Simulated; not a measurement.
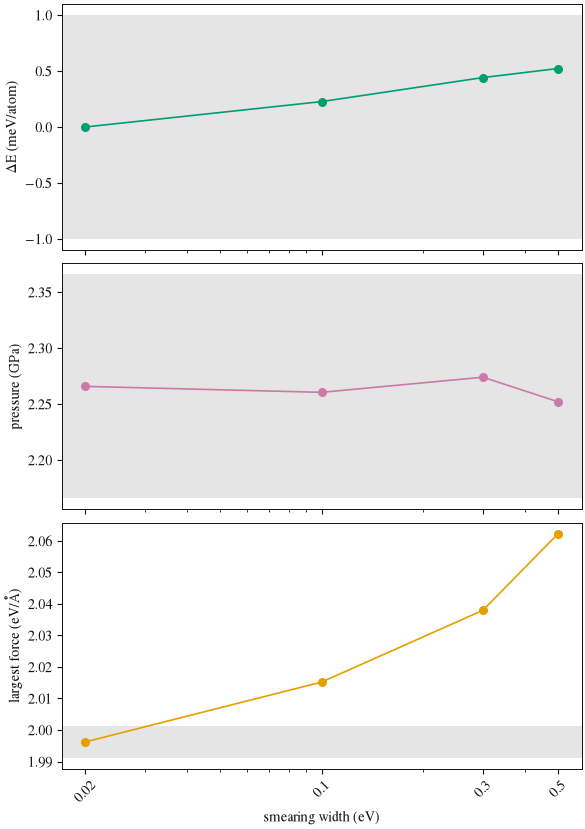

Scan of the smearing width.
The run: TiO (C2/m, 10 atoms in the cell), by DFT PBE, scalar-relativistic, plane waves, PAW; cutoff 420 eV, 10×10×6 k-mesh, cold smearing.
ΔE is the free energy less its value at the smallest setting, 0.02 eV.
Dashed lines or grey bands mark the tolerance: 1 meV/atom, 0.1 GPa and 0.005 eV/Å.
The atoms sit off their equilibrium sites.

**From which setting is the free energy converged to 1 meV/atom?**

The free energy is within 1 meV/atom of the smallest setting's value at every setting shown, 0.5 eV included. The largest deviation is 0.5 meV/atom.

**And the pressure, to 0.1 GPa?**

The pressure is within 0.1 GPa of the smallest setting's value at every setting shown, 0.5 eV included. The largest deviation is 0.01 GPa.

**And the largest force, to 0.005 eV/Å?**

The largest force at the last setting but one, 0.1 eV, is still more than 0.005 eV/Å from the smallest setting's value, so the scan doesn't show it converged. It is 2.062 eV/Å at 0.5 eV, 2.038 eV/Å at 0.3 eV, 2.015 eV/Å at 0.1 eV and 1.996 eV/Å at 0.02 eV.

Time and hardware: 4 timed runs behind this (PBE single point; inputs of 10 atoms) took 62 to 74 s of wall time each, on 2 threads of Intel Xeon at 2.5 GHz (Skylake/Cascade Lake). The hosts were shared, and the program was a development build.
